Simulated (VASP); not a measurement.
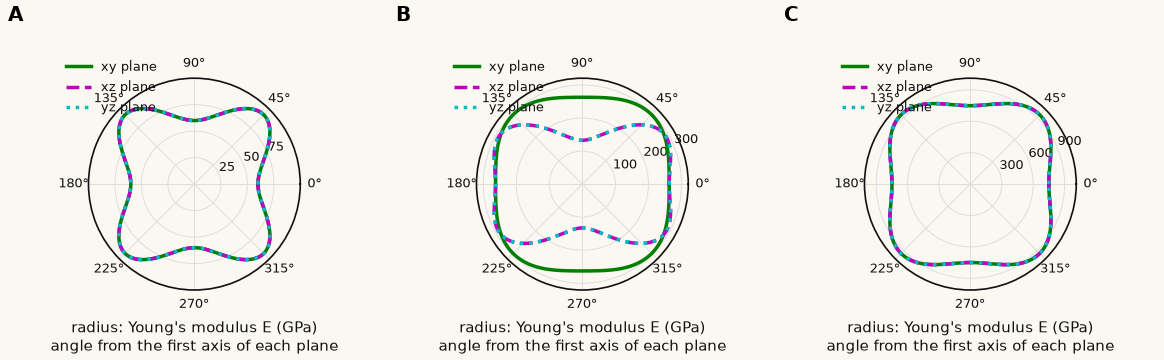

Each panel shows the Young's modulus as a function of direction in the xy, xz and yz planes for one of these solids: BN, F-43m (No. 216), 5.7 Å³/atom; BaTiO₃, P4mm (No. 99), 12.4 Å³/atom; InP, F-43m (No. 216), 24.8 Å³/atom.

Computed with VASP 6.6.1: plane-wave DFT, no spin polarisation; elastic constants in Voigt order on the axes of the given cell. Level: LDA.

### Match the panels to the solids.

A is InP (E along x, y, z: 60, 60, 60 GPa); B is BaTiO₃ (E along x, y, z: 263, 263, 133 GPa); C is BN (E along x, y, z: 749, 749, 749 GPa).

For BaTiO₃, limits of the calculation: imaginary modes.

Time and hardware: 3 timed runs behind this (LDA elastic-constant) needed 4.8 to 34 min of wall time each, on one MPI rank of Intel Xeon 6975P-C (Granite Rapids) or Intel Xeon Platinum 8488C (Sapphire Rapids). Shared hosts.
